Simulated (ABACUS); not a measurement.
## BN: band-structure run

- system: BN (R3m, 2 atoms in the cell)
- method: Kohn-Sham DFT of a periodic cell, PBE, PseudoDojo NC SR 0.5 PBE stringent, no spin polarisation (ABACUS 3.10.1)

The structure derives from a Materials Project entry. It belongs to a series of runs on one base structure; here: bands on the converged density.

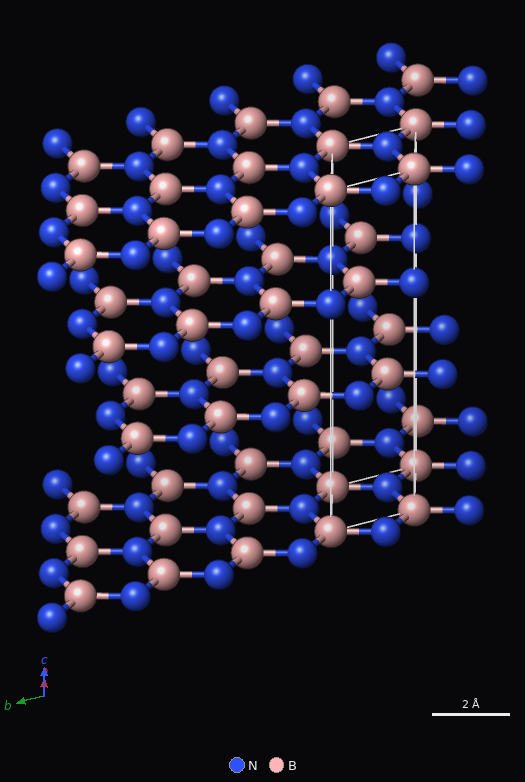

The structure (ball-and-stick view of the cell 3 times as large as that of the calculation, set on its symmetry axes, repeated 2 × 4 × 1, seen at an oblique angle; bonded neighbours outside the cell are drawn too).

Key numbers

| quantity | value |
| --- | --- |
| outcome | converged |
| space group (tolerance 0.01 Å) | R3m (160) |
| electrons treated | 8 |
| Fermi energy of the self-consistent step | 6.113 eV |
| gap on the band path | 4.46 eV |
| hardware | 4 threads of Intel Xeon (Sapphire Rapids), 16 GiB of memory available, shared host |
| wall time | 0.68 s (CPU time 2.1 s) |
| peak memory | 0.36 GiB |

Remarks

Settings noted for this run: bands on the converged density. The settings depart from the standard set-up of this series, which can bear on the numbers. Points of doubt noted for this run: home made orbitals.

Input file
```
INPUT_PARAMETERS
suffix              BN
calculation         nscf
basis_type          lcao
pseudo_dir          ./
orbital_dir         ./
symmetry            -1
dft_functional      pbe
ecutwfc             100.0
pseudo_rcut         10
nspin               1
nbands              8
ks_solver           genelpa
smearing_method     fd
smearing_sigma      0.00367493
scf_thr             1e-07
scf_nmax            100
mixing_type         broyden
mixing_beta         0.7
init_chg            file
out_band            1
```

File STRU
```
ATOMIC_SPECIES
N 14.0070 N.upf
B 10.8100 B.upf

NUMERICAL_ORBITAL
N_confined-atom_6au_1s1p.orb
B_confined-atom_7au_1s1p.orb

LATTICE_CONSTANT
1.8897261246

LATTICE_VECTORS
1.2511217832 0.7223354983 3.3729344033
-1.2511217832 0.7223354983 3.3729344033
0.0000000000 -1.4446709966 3.3729344033

ATOMIC_POSITIONS
Direct

N
0.0
1
0.6672382000 0.6672382000 0.6672382000 1 1 1

B
0.0
1
0.0003288000 0.0003288000 0.0003288000 1 1 1
```

File KPT
```
K_POINTS
13
Line
0.00000000 0.00000000 0.00000000 10 // G
0.50000000 0.00000000 0.00000000 10 // L
0.50000000 0.19724198 -0.19724198 1 // B1
0.80275802 0.50000000 0.19724198 10 // B
0.50000000 0.50000000 0.50000000 10 // Z
0.00000000 0.00000000 0.00000000 10 // G
0.34862099 0.00000000 -0.34862099 1 // X
0.65137901 0.34862099 0.00000000 10 // Q
0.50000000 0.50000000 0.00000000 10 // F
0.65137901 0.65137901 0.19724198 10 // P1
0.50000000 0.50000000 0.50000000 1 // Z
0.50000000 0.00000000 0.00000000 10 // L
0.80275802 0.34862099 0.34862099 1 // P
```

Launched with:
```bash
OMP_NUM_THREADS=1 mpirun -np 4 abacus > log
```

Output
```
ABACUS v3.10.1

               Atomic-orbital Based Ab-initio Computation at UStc

 ------------------------------------------------------------------------------------

 READING GENERAL INFORMATION
                           global_out_dir = OUT.BN/
                           global_in_card = INPUT
                               pseudo_dir = ./
                              orbital_dir = ./
                                    DSIZE = 4
                                    GSIZE = 1

 READING UNITCELL INFORMATION
                                    ntype = 2
                  lattice constant (Bohr) = 1.88973
              lattice constant (Angstrom) = 1

 READING ATOM TYPE 1
                               atom label = N
                      L=0, number of zeta = 1
                      L=1, number of zeta = 1
             number of atom for this type = 1

 READING ATOM TYPE 2
                               atom label = B
                      L=0, number of zeta = 1
                      L=1, number of zeta = 1
             number of atom for this type = 1

                        TOTAL ATOM NUMBER = 2
DIRECT COORDINATES
    atom                   x                   y                   z     mag                  vx                  vy                  vz
taud_N1            0.6672382000        0.6672382000        0.6672382000  0.0000        0.0000000000        0.0000000000        0.0000000000
taud_B1            0.0003288000        0.0003288000        0.0003288000  0.0000        0.0000000000        0.0000000000        0.0000000000

                          Volume (Bohr^3) = 123.422
                             Volume (A^3) = 18.2893

 Lattice vectors: (Cartesian coordinate: in unit of a_0)
             +1.25112           +0.722335            +3.37293
             -1.25112           +0.722335            +3.37293
                   +0            -1.44467            +3.37293
 Reciprocal vectors: (Cartesian coordinate: in unit of 2 pi/a_0)
            +0.399641           +0.230733          +0.0988259
            -0.399641           +0.230733          +0.0988259
                   +0           -0.461466          +0.0988259
 The esolver type has been set to : ksdft_lcao

                PAO radial cut off (Bohr) = 10

 Read in pseudopotential file is N.upf
                     pseudopotential type = NC
          exchange-correlation functional = PBE
                 nonlocal core correction = 1
                        valence electrons = 5
                                     lmax = 1
                           number of zeta = 2
                     number of projectors = 4
                           L of projector = 0
                           L of projector = 0
                           L of projector = 1
                           L of projector = 1
                PAO radial cut off (Bohr) = 10

 Read in pseudopotential file is B.upf
                     pseudopotential type = NC
          exchange-correlation functional = PBE
                 nonlocal core correction = 1
                        valence electrons = 3
                                     lmax = 1
                           number of zeta = 2
                     number of projectors = 4
                           L of projector = 0
                           L of projector = 0
                           L of projector = 1
                           L of projector = 1
     initial pseudo atomic orbital number = 8

 SETUP THE ELECTRONS NUMBER
             electron number of element N = 5
       total electron number of element N = 5
             electron number of element B = 3
       total electron number of element B = 3
            AUTOSET number of electrons:  = 8
                           occupied bands = 4
                                   NLOCAL = 8
                                   NBANDS = 8
                                   NBANDS = 8
                                   NLOCAL = 8

 SETUP THE PLANE WAVE BASIS
 energy cutoff for charge/potential (unit:Ry) = 400
            fft grid for charge/potential = [ 45, 45, 45 ]
                        fft grid division = [ 3, 3, 3 ]
        big fft grid for charge/potential = [ 15, 15, 15 ]
                                     nbxx = 900
                                     nrxx = 24300

 SETUP PLANE WAVES FOR CHARGE/POTENTIAL
                    number of plane waves = 16589
                         number of sticks = 979

 PARALLEL PW FOR CHARGE/POTENTIAL
     PROC   COLUMNS(POT)             PW
        1            245           4148
        2            244           4147
        3            245           4147
        4            245           4147
 --------------- sum -------------------
        4            979          16589
                            number of |g| = 1236
                                  max |g| = 36.1455
                                  min |g| = 0.0878991

----------- Double Check Mixing Parameters Begin ------------
mixing_type: broyden
mixing_beta: 0.7
mixing_gg0: 1
mixing_gg0_min: 0.1
mixing_ndim: 8
----------- Double Check Mixing Parameters End ------------

 SETUP K-POINTS
                                    nspin = 1
                                   nkstot = 94
K-POINTS DIRECT COORDINATES
 KPOINTS    DIRECT_X    DIRECT_Y    DIRECT_Z  WEIGHT
       1  0.00000000  0.00000000  0.00000000  1.0000
       2  0.05000000  0.00000000  0.00000000  1.0000
       3  0.10000000  0.00000000  0.00000000  1.0000
       4  0.15000000  0.00000000  0.00000000  1.0000
       5  0.20000000  0.00000000  0.00000000  1.0000
       6  0.25000000  0.00000000  0.00000000  1.0000
       7  0.30000000  0.00000000  0.00000000  1.0000
       8  0.35000000  0.00000000  0.00000000  1.0000
       9  0.40000000  0.00000000  0.00000000  1.0000
      10  0.45000000  0.00000000  0.00000000  1.0000
      11  0.50000000  0.00000000  0.00000000  1.0000
      12  0.50000000  0.01972420 -0.01972420  1.0000
      13  0.50000000  0.03944840 -0.03944840  1.0000
      14  0.50000000  0.05917259 -0.05917259  1.0000
      15  0.50000000  0.07889679 -0.07889679  1.0000
      16  0.50000000  0.09862099 -0.09862099  1.0000
      17  0.50000000  0.11834519 -0.11834519  1.0000
      18  0.50000000  0.13806939 -0.13806939  1.0000
      19  0.50000000  0.15779358 -0.15779358  1.0000
      20  0.50000000  0.17751778 -0.17751778  1.0000
      21  0.50000000  0.19724198 -0.19724198  1.0000
      22  0.80275802  0.50000000  0.19724198  1.0000
      23  0.77248222  0.50000000  0.22751778  1.0000
      24  0.74220642  0.50000000  0.25779358  1.0000
      25  0.71193061  0.50000000  0.28806939  1.0000
      26  0.68165481  0.50000000  0.31834519  1.0000
      27  0.65137901  0.50000000  0.34862099  1.0000
      28  0.62110321  0.50000000  0.37889679  1.0000
      29  0.59082741  0.50000000  0.40917259  1.0000
      30  0.56055160  0.50000000  0.43944840  1.0000
[... 64 further k points ...]

           k-point number in this process = 94
       minimum distributed K point number = 94

[... K-POINTS CARTESIAN COORDINATES: 94 rows ...]

[... K-POINTS DIRECT COORDINATES: 94 rows ...]

 SETUP PLANE WAVES FOR WAVE FUNCTIONS
     energy cutoff for wavefunc (unit:Ry) = 100
              fft grid for wave functions = [ 45, 45, 45 ]
                    number of plane waves = 2741
                         number of sticks = 291

 PARALLEL PW FOR WAVE FUNCTIONS
     PROC   COLUMNS(POT)             PW
        1             73            686
        2             72            685
        3             73            685
        4             73            685
 --------------- sum -------------------
        4            291           2741

 SET NONLOCAL PSEUDOPOTENTIAL PROJECTORS
 SET NONLOCAL PSEUDOPOTENTIAL PROJECTORS
 max number of nonlocal projetors among all species is 4

 -------------------------------------------
 NONSELF-CONSISTENT
 -------------------------------------------

 SETUP SEARCHING RADIUS FOR PROGRAM TO SEARCH ADJACENT ATOMS
                  longest orb rcut (Bohr) = 7
   longest nonlocal projector rcut (Bohr) = 1.38
                     search radius (Bohr) = 16.8
              searching radius is (Bohr)) = 16.8
         searching radius unit is (Bohr)) = 1.89
                         PeriodicBoundary = 1
                        Radius(unit:lat0) = 8.87
                                   glayer = [ 6, 6, 6 ]
                             glayer_minus = [ 5, 5, 5 ]

Find the coordinate range of the input atom(unit:lat0).
                                  min_tau = [ -12.5, -14.4, -50.6 ]
                                  max_tau = [ 12.5, 14.4, 57.3 ]
                                BoxNumber = [ 11, 11, 11 ]

 SETUP EXTENDED REAL SPACE GRID FOR GRID INTEGRATION
                          real space grid = [ 45, 45, 45 ]
                 big cell numbers in grid = [ 15, 15, 15 ]
             meshcell numbers in big cell = [ 3, 3, 3 ]
                        extended fft grid = [ 27, 27, 27 ]
                dimension of extened grid = [ 70, 70, 70 ]
                            UnitCellTotal = 125
              Atom number in sub-FFT-grid = 2
    Local orbitals number in sub-FFT-grid = 8
                                ParaV.nnr = 1464
                                 init_chg = file
 try to read charge from file
 Read in the charge density: OUT.BN//BN-CHARGE-DENSITY.restart

 LCAO ALGORITHM --------------- ION=   1  ELEC=   1--------------------------------
[... levels at 94 k points of this process ...]

 Density error is 0.00000000000
----------------------------------------------------------
     Energy           Rydberg                 eV
----------------------------------------------------------
 E_KohnSham     -26.5522818810       -361.2623284840
 E_KS(sigma->0) -26.5522818810       -361.2623284840
 E_Harris       -26.5522818810       -361.2623284840
 E_band         -1.9226759650        -26.1593485316
 E_one_elec     -7.7325471843        -105.2067017606
 E_Hartree      7.7140990555         104.9557020909
 E_xc           -8.5130688727        -115.8262441351
 E_Ewald        -18.0207648795       -245.1850846792
 E_entropy(-TS) 0.0000000000         0.0000000000
 E_descf        0.0000000000         0.0000000000
 E_exx          0.0000000000         0.0000000000
 E_Fermi        0.4502821647         6.1264031481
----------------------------------------------------------

 charge density convergence is achieved
 final etot is -361.26232848 eV
 EFERMI = 6.1264031481 eV

 STATE ENERGY(eV) AND OCCUPATIONS    NSPIN == 1
 1/94 kpoint (Cartesian) = 0.0000 0.0000 0.0000 (508 pws)
       1       -13.9552      0.0212766
       2     0.00856635      0.0212766
       3        1.89954      0.0212766
       4        1.89954      0.0212766
       5        13.9941    9.77054e-71
       6        16.6786        0.00000
       7        16.6786        0.00000
       8        16.8508        0.00000

 2/94 kpoint (Cartesian) = 0.019982 0.011537 0.0049413 (512 pws)
       1       -13.9038      0.0212766
       2      0.0561639      0.0212766
       3        1.69636      0.0212766
       4        1.79956      0.0212766
       5        14.0989    1.20210e-71
       6        16.7118        0.00000
       7        16.8182        0.00000
       8        16.9163        0.00000

 3/94 kpoint (Cartesian) = 0.039964 0.023073 0.0098826 (515 pws)
       1       -13.7508      0.0212766
       2       0.198668      0.0212766
       3        1.13164      0.0212766
       4        1.52429      0.0212766
       5        14.3499    7.93347e-74
       6        16.3664        0.00000
       7        17.2018        0.00000
       8        17.5947        0.00000

 4/94 kpoint (Cartesian) = 0.059946 0.034610 0.014824 (511 pws)
       1       -13.4992      0.0212766
       2       0.295474      0.0212766
       3       0.450527      0.0212766
       4        1.13310      0.0212766
       5        14.5759    8.63287e-76
       6        15.8711    4.85739e-87
       7        17.8849        0.00000
       8        18.6238        0.00000

 5/94 kpoint (Cartesian) = 0.079928 0.046147 0.019765 (512 pws)
       1       -13.1554      0.0212766
       2      -0.661920      0.0212766
       3       0.692065      0.0212766
       4       0.773796      0.0212766
       5        14.4056    2.60531e-74
       6        15.5657    2.18569e-84
       7        18.8384        0.00000
       8        19.8871        0.00000

 6/94 kpoint (Cartesian) = 0.099910 0.057683 0.024706 (513 pws)
       1       -12.7304      0.0212766
       2       -1.68116      0.0212766
       3       0.255820      0.0212766
       4        1.19785      0.0212766
       5        13.6458    1.03601e-67
       6        15.6682    2.81175e-85
       7        19.9826        0.00000
       8        21.2605        0.00000

[... levels at 88 further k points ...]

 --------------------------------------------
 !FINAL_ETOT_IS -361.2623284839926 eV
 --------------------------------------------

 Output bands in file: OUT.BN/BANDS_1.dat
```
